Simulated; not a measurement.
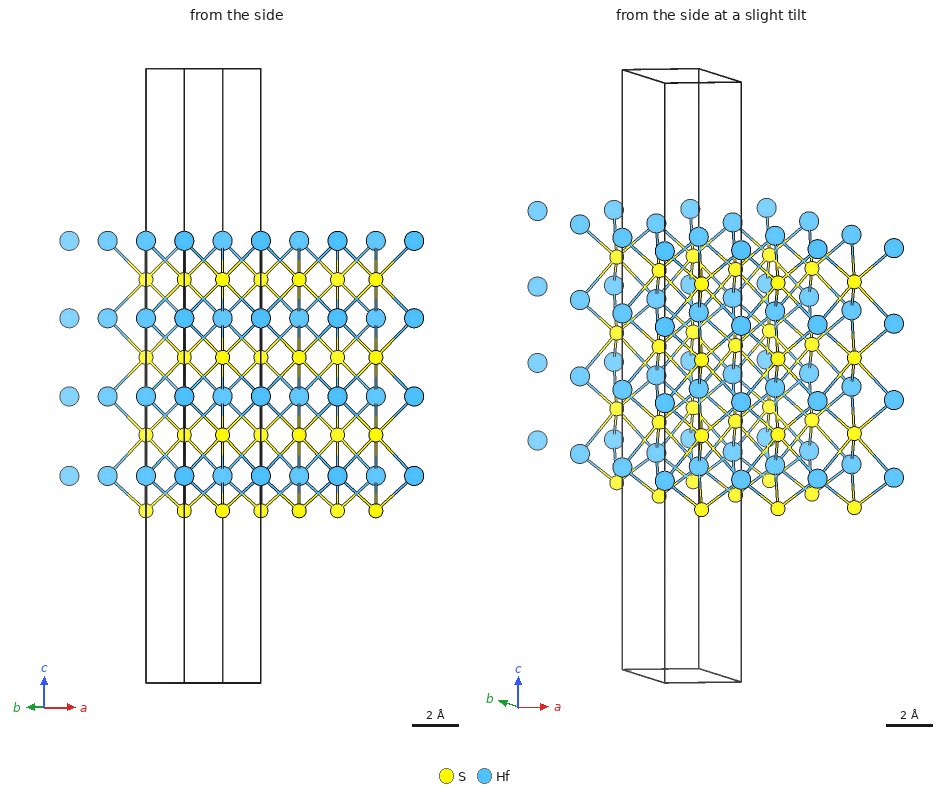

A ball-and-stick picture of a periodic slab, seen from the side and from the side at a slight tilt. The surface normal points up in side views; the box is the simulation cell. 3×3 cells are drawn in the plane, with atoms at the edges repeated.

The cell holds 4 Hf, 4 S. The slab was cut from bulk HfS (P-6m2).

### Which elements lie outermost on each side?

The top face ends in Hf, the bottom face in S. The faces differ, so the slab can carry a dipole.

### Estimate the thickness.

About 12 Å from the lowest to the highest atom, with about 15 Å of vacuum to the next image.

### Count the planes and say what each contains, starting at the top.

Eight planes: Hf / S / Hf / S / Hf / S / Hf / S.

### On which plane does the slab lie?

(0 0 1).

Run with an electronic-structure code, DFT PBEsol, scalar-relativistic, plane waves, PAW and these settings: a 420 eV plane-wave basis, 12×12×1 k-mesh, Gaussian smearing of 0.1 eV, no spin polarisation.

### Work functions?

4.36 eV at the top and 5.70 eV at the bottom.

Its origin is a structure listed in the Materials Project, from which, or from its relaxed cell, a slab was cut. The atoms were relaxed in a fixed cell with DFT PBEsol, scalar-relativistic, plane waves, PAW.

The PBEsol relaxation behind this (8 atoms in its input) took 5.4 min of wall time on one thread of Intel Xeon Platinum 8259CL (Skylake/Cascade Lake), with a peak memory of 0.69 GiB. Command: `dft run input.yaml --threads 1 --pin off --max-ram 2560MiB --backend cpu --events-out ev --progress --plain --runs-dir out`. The host was shared, and the program was a development build.
